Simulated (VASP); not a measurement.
# TiPd: 7 runs along one coordinate

System: TiPd (P4/mmm, 2 atoms in the cell).
Method: Kohn-Sham DFT of a periodic cell, PBEsol, VASP PAW PBE potentials, recommended, no spin polarisation (VASP 6.6.1).

The 7 runs differ only in the geometry, by an even scaling of the cell at fixed fractional positions. The structure derives from a Materials Project entry.

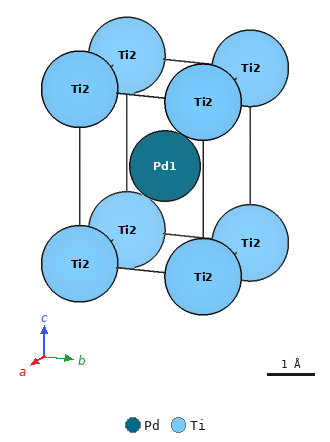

Figure 1. The structure of run 4 (spheres-only view of the cell of the calculation, seen slightly off an axis; atoms are numbered from 1 in the order of the input).

## INCAR of run 4
```
PREC = Accurate
ENCUT = 520
EDIFF = 1E-7
ISMEAR = -1
SIGMA = 0.05
LREAL = False
LASPH = True
NELM = 80
ALGO = Normal
ISIF = 2
LWAVE = False
LCHARG = False
GGA = PS
NBANDS = 18
```

## KPOINTS of run 4
```
regular mesh
0
Gamma
  9 9 7
```

## POSCAR of run 4
```
TiPd
1.0
    2.8147090400      0.0000000000      0.0000000000
    0.0000000000      2.8147090400      0.0000000000
    0.0000000000      0.0000000000      3.8657642400
Pd Ti
1 1
Direct
    0.5000000000      0.5000000000      0.5000000000
    0.0000000000      0.0000000000      0.0000000000
```

Command:
```bash
cat potpaw_PBE.64/Pd/POTCAR potpaw_PBE.64/Ti_sv/POTCAR > POTCAR
mpirun -np 1 vasp_std > vasp.out
```

Lattice vectors (Å) and fractional positions of run 4:
```
   2.814709    0.000000    0.000000
   0.000000    2.814709    0.000000
   0.000000    0.000000    3.865764
Pd  0.500000  0.500000  0.500000
Ti  0.000000  0.000000  0.000000
```

Run 3 differs from it as follows:
```diff
-    2.8147090400      0.0000000000      0.0000000000
-    0.0000000000      2.8147090400      0.0000000000
-    0.0000000000      0.0000000000      3.8657642400
+    2.7958178061      0.0000000000      0.0000000000
+    0.0000000000      2.7958178061      0.0000000000
+    0.0000000000      0.0000000000      3.8398187318
```

## Results, with one run withheld

```tsv
run	volume per atom (Å³)	free energy per atom, from the lowest run given (meV)	pressure (GPa)
1	14.395	9.57	7.04
2	14.701	0.00	2.88
3	15.007	?	?
4	15.313	2.61	−4.15
5	15.620	13.26	−7.10
6	15.926	29.25	−9.74
7	16.232	50.00	−12.08
```

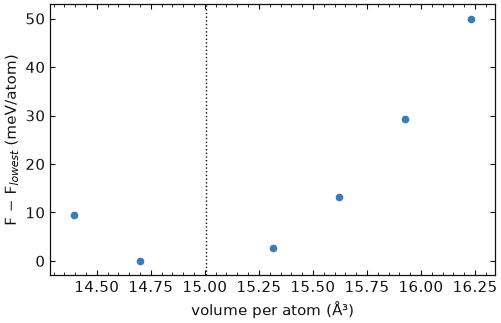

Figure 2. Free energy per atom of the runs given; the dotted line marks run 3.

Estimate the energy of run 3 from the others.

A cubic polynomial in V^(−2/3) (the Birch–Murnaghan form), fitted to the 6 runs given, misses them by at most 0.01 meV per atom. With x = V^(−2/3) − 0.16196 Å⁻², it reads F = 3.3657 − 3861.8 x + 6.6695e+05 x² + 1.1328e+06 x³ (meV per atom). At run 3 it gives −2.05 meV per atom, and the run itself gives −2.05. The slope of the fit gives a pressure −dF/dV of −0.74 GPa there, and the run prints −0.84 GPa. The two needn't agree exactly: the fit is approximate, and the printed stress carries an error of its own. The fit has its minimum at 14.943 Å³ per atom, where V d²F/dV² gives 175 GPa. Cell shape and fractional positions are held, so this is the stiffness under even scaling; the relaxed bulk modulus wasn't computed.

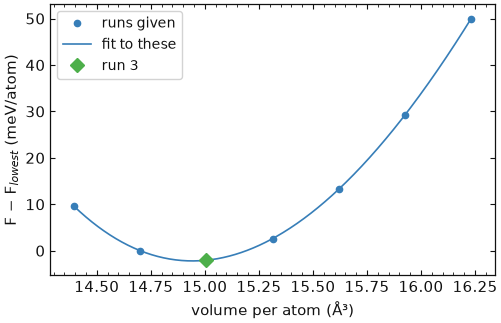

Figure 3. The fit and the withheld run.

## OSZICAR and lines of OUTCAR (run 3)
```
N       E                     dE             d eps       ncg     rms          rms(c)
DAV:   1     0.183607392536E+03    0.18361E+03   -0.11445E+04  2162   0.141E+03
DAV:   2    -0.792009060510E+01   -0.19153E+03   -0.18550E+03  2256   0.362E+02
DAV:   3    -0.170936688095E+02   -0.91736E+01   -0.90445E+01  2750   0.813E+01
DAV:   4    -0.173337138895E+02   -0.24005E+00   -0.23917E+00  2566   0.113E+01
DAV:   5    -0.173398158478E+02   -0.61020E-02   -0.61008E-02  2606   0.176E+00    0.119E+01
DAV:   6    -0.155884881193E+02    0.17513E+01   -0.62736E+00  2324   0.256E+01    0.417E+00
DAV:   7    -0.156027649593E+02   -0.14277E-01   -0.22686E+00  2322   0.120E+01    0.325E+00
DAV:   8    -0.154423598801E+02    0.16041E+00   -0.64116E-01  2524   0.697E+00    0.123E+00
DAV:   9    -0.154425977324E+02   -0.23785E-03   -0.42541E-02  2418   0.219E+00    0.330E-01
DAV:  10    -0.154420888030E+02    0.50893E-03   -0.72048E-03  2430   0.677E-01    0.834E-02
DAV:  11    -0.154421813092E+02   -0.92506E-04   -0.48601E-04  2820   0.201E-01    0.288E-02
DAV:  12    -0.154421568441E+02    0.24465E-04   -0.64422E-05  2384   0.685E-02    0.154E-02
DAV:  13    -0.154421562640E+02    0.58017E-06   -0.62535E-06  2334   0.253E-02    0.419E-03
DAV:  14    -0.154421560489E+02    0.21506E-06   -0.78011E-07  2360   0.642E-03    0.150E-03
DAV:  15    -0.154421561504E+02   -0.10149E-06   -0.91148E-08  1326   0.298E-03    0.328E-04
DAV:  16    -0.154421561389E+02    0.11450E-07   -0.50648E-09  1244   0.723E-04
   1 F= -.15442156E+02 E0= -.15433179E+02  d E =-.179536E-01
[... from OUTCAR:]
  free energy    TOTEN  =       -15.44215614 eV
  energy without entropy =      -15.42420257  energy(sigma->0) =      -15.43317935
 E-fermi :  10.1718     XC(G=0): -12.8291     alpha+bet :-17.5636
  free  energy   TOTEN  =       -15.4421561389 eV
  energy  without entropy=      -15.4242025703  energy(sigma->0) =      -15.43317935
```

Wall time of the runs with 2 atoms in the input: PBEsol single point, 27 s; PBEsol equation of state (6 runs), 28 to 36 s each. They ran on one MPI rank of AMD EPYC 7R13 (Zen 3). Each time covers all that its run computed. The hosts were shared, so the times are rough.
